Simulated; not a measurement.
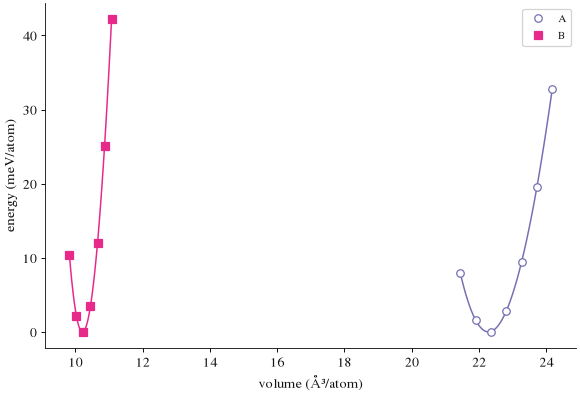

The figure compares two calculations of the energy against volume, each curve from its own zero. The first is for AlN, space group P6_3mc (No. 186).

The cell holds 4 atoms.

Method: all-electron LAPW DFT, no spin polarisation; energies at scaled volumes of the given cell, shape and fractions fixed, counted from the fit's minimum, third-order Birch-Murnaghan fit. Level: LDA.

```tsv
setting	value
k mesh	10×10×6
occupations	Fermi–Dirac
smearing width	0.05 eV
potentials	all electron LAPW, scalar relativistic
program settings	basis error eV/atom 0.002
```

In the second, N is replaced by As on all its sites, which gives AlAs in the same structure. The second calculation uses k mesh 8×8×4.

> Which of A and B is the second calculation, and what did the change do?

A. The equilibrium volume rises from 10.21 to 22.29 Å³/atom (+118 %) and the bulk modulus falls from 211 to 75 GPa (−64 %).

For both, limits of the calculation: shape and atomic fractions are frozen while scaling, which makes layered, chain and framework solids too stiff.

V0 and the bulk modulus come from third-order Birch–Murnaghan fits.

Of two timed runs behind this (LDA equation of state; inputs of 4 atoms), the shorter took 2.5 min of wall time and the longer 4.5 min, on 2 threads of AMD EPYC 7R43 (Zen 3) or Intel Xeon at 2.5 GHz (Skylake/Cascade Lake). The hosts were shared, so the times are rough. The program was a development build.
